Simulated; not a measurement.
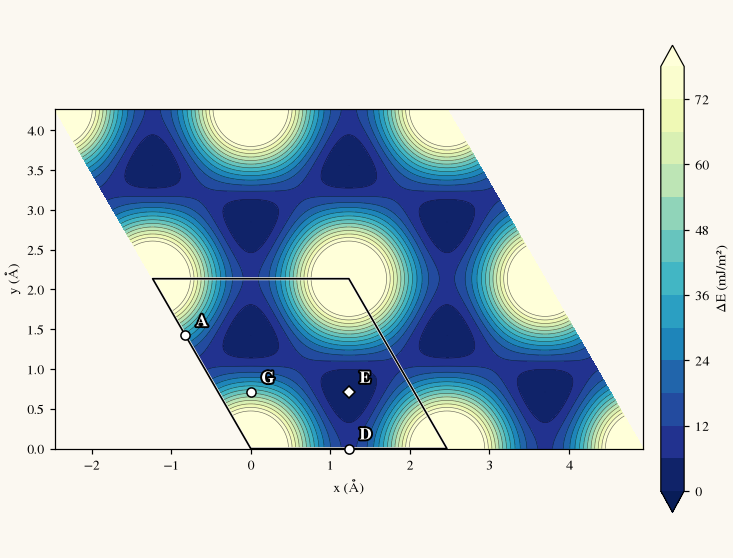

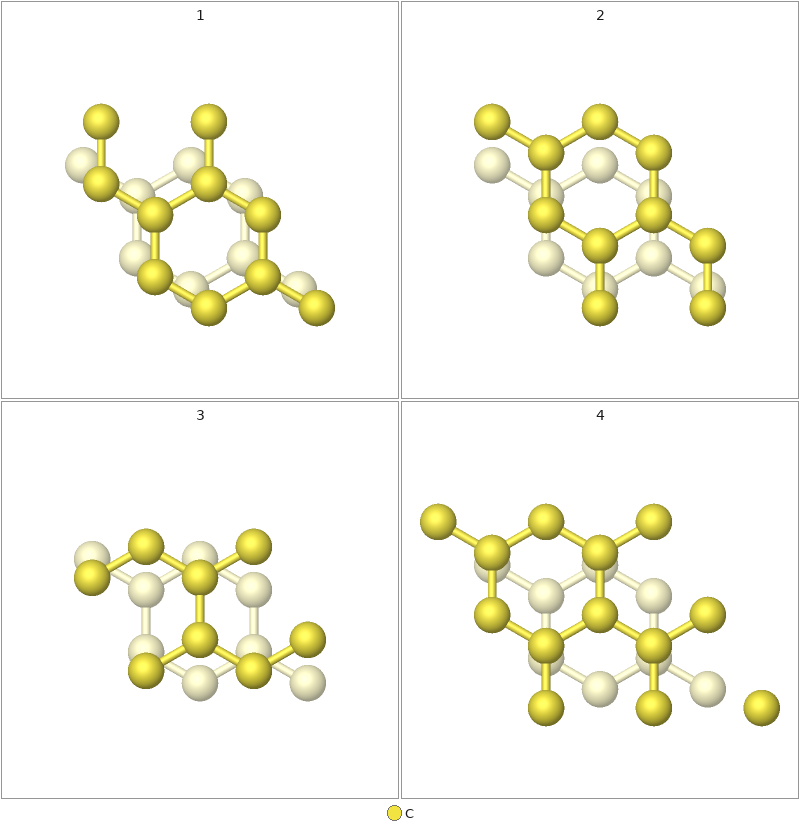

A bilayer of two C sheets (4 atoms in the cell). The upper layer of a bilayer is slid over the lower one; relaxed at each slide: nothing; the origin of the map has C3 above C1; the distance between the facing planes is held at 3.21 Å. Places are given modulo a cell vector. The map is drawn in real space over the plane of the slide. Grid: 6 × 6 points; 7 points were computed and 29 follow by symmetry. Energies: mJ/m², counted from the lowest grid point. At a held distance the lowest stacking need not be the one that binds best once the distance relaxes. Computed with DFT PBE+D3(BJ), scalar-relativistic, plane waves, PAW. Settings: cutoff 420 eV, k-mesh 15×15×1, gaussian smearing 0.1 eV, no spin polarisation.

Drawn: filled contours, the outline of one cell of the 2 × 2 shown, one colour for all values above the top of the scale, lettered points. Between grid points the surface is interpolated. The numbered pictures are the structures at these points, in random order. They are seen from 5° off the normal. The lower layer is drawn fainter.

Q: Which structure belongs to which point?

A: A is structure 1: (0/6, 4/6) of the cell vectors, 34 mJ/m²; D is structure 3: (3/6, 0/6) of the cell vectors, 11 mJ/m²; E is structure 4: (4/6, 2/6) of the cell vectors, 0 mJ/m²; G is structure 2: (1/6, 2/6) of the cell vectors, 46 mJ/m².

PAW datasets: the set soft_1.

The run behind this (4 atoms in its input) took 33 s (wall time) on one thread of Intel Xeon 6975P-C (Granite Rapids). Command: `dft run input.yaml --threads 1 --pin off --max-ram 3072MiB --backend cpu --events-out ev --progress --plain --runs-dir out`. The host was shared with other jobs. The program was a development build.
